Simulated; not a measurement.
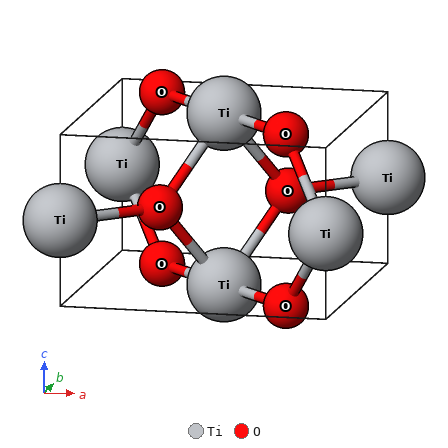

System: TiO₂, space group P4_2/mnm (No. 136). The picture shows the conventional cell.

Starting cell:
```xyz
6
Lattice="4.5998 0.0000 0.0000 0.0000 4.5998 0.0000 0.0000 0.0000 2.9592" Properties=species:S:1:pos:R:3 pbc="T T T"
Ti    0.0000    0.0000    1.4796
Ti    2.2999    2.2999    0.0000
O     1.3998    1.3998    1.4796
O     0.9001    3.6997    0.0000
O     3.6997    0.9001    0.0000
O     3.2000    3.2000    1.4796
```

Calculation: plane-wave DFT, no spin polarisation; energies at scaled volumes of the given cell, shape and fractions fixed, counted from the fit's minimum, third-order Birch-Murnaghan fit. Level: PBE.

k mesh 6×6×9; occupations Fermi–Dirac; smearing width 0.05 eV; potentials JTH PAW; wave cutoff 1380 eV; density cutoff 5520 eV.

Describe the result: the energy against volume. The volume takes the values 9.81, 10.02, 10.23, 10.44, 10.64, 10.85, 11.06 Å³/atom.

A third-order Birch–Murnaghan fit gives V0 = 10.64 Å³/atom, B0 = 228 GPa and B′ = 4.3. The energy is 53.28 meV/atom at volume 9.81 Å³/atom and 11.11 meV/atom at 11.06 Å³/atom; the lowest computed point is at volume 10.64 Å³/atom (0.00 meV/atom), and no other minimum shows.

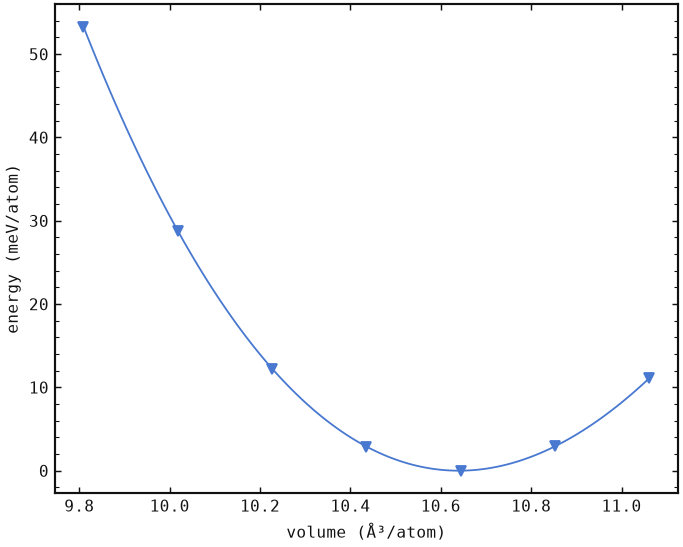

Note: the atomic fractions, and in a volume scan the shape, are frozen while scaling, which makes layered, chain and framework solids too stiff.

Time and hardware: the PBE equation of state behind this (6 atoms in its input) took 2.1 min on 2 threads of Arm Neoverse V1. The host was shared, and the program was a development build.
